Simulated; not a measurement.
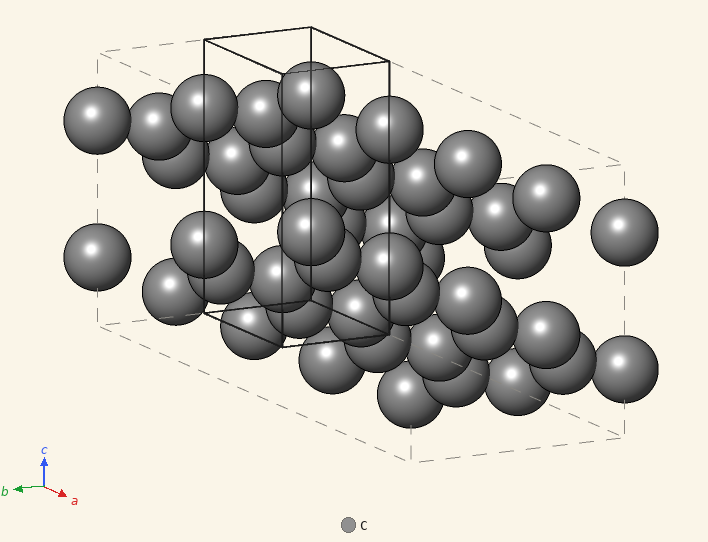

Structure drawing (space-filling), viewed from a general direction. The unit cell (solid box) is repeated to 4×2×1 cells.

What can be read from this drawing?

The element is carbon. Strictly the space group is P6_3mc (No. 186, within 0.01 Å). It is a distorted form of a primitive hexagonal structure, space group P6_3/mmc (No. 194) within 0.25 Å: graphite type. The cell holds four atoms. The neighbours of C are three C in a trigonal planar arrangement.

It derives from a structure as deposited in the Crystallography Open Database. Earlier steps of the study may have refined or changed the cell and positions. It went into a calculation with the program.

Timing: a run of the PBE+D3(BJ) single point behind this took 3.2 s (wall time) on one thread of AMD EPYC 9R45 (Zen 5). Shared host; development build.
